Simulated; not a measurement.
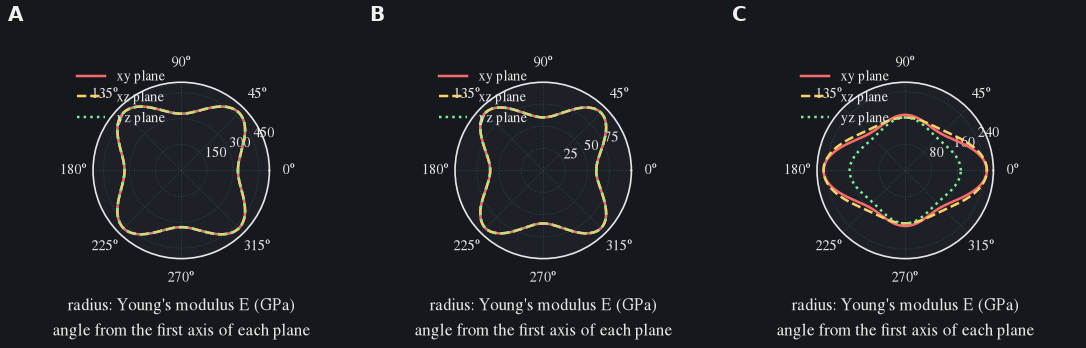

Each panel shows the Young's modulus as a function of direction in the xy, xz and yz planes for one of these solids: AlCu₃, Pmmn (No. 59), 11.5 Å³/atom, ions relaxed; InP, F-43m (No. 216), 24.7 Å³/atom, ions relaxed; SiC, F-43m (No. 216), 10.1 Å³/atom, ions relaxed.

How it was computed, with an electronic-structure code: elastic stress-strain coefficients at zero temperature from small strains of the given cell, Voigt order xx yy zz yz xz xy, Cartesian axes of the cell vectors; plane waves with PAW datasets, Γ-centred k mesh. Level: LDA, no spin polarisation.

Which panel belongs to which solid?

A is SiC (E along x, y, z: 329, 329, 329 GPa); B is InP (E along x, y, z: 60, 60, 60 GPa); C is AlCu₃ (E along x, y, z: 249, 170, 162 GPa).

For AlCu₃, limits of the calculation: metal sensitive to the k mesh.

For InP, limits of the calculation: a crossing between the sampled k points may be missed; piezoelectric entries unresolved.

For SiC, limits of the calculation: coarse k mesh.

Time and hardware: 3 timed runs behind this (LDA elastic-constant; inputs of 2 to 8 atoms) took 7.3 s to 9.8 min of wall time each, on 4 threads of virtual AMD Turin (Zen 5). The hosts were shared with other jobs. The program was a development build.
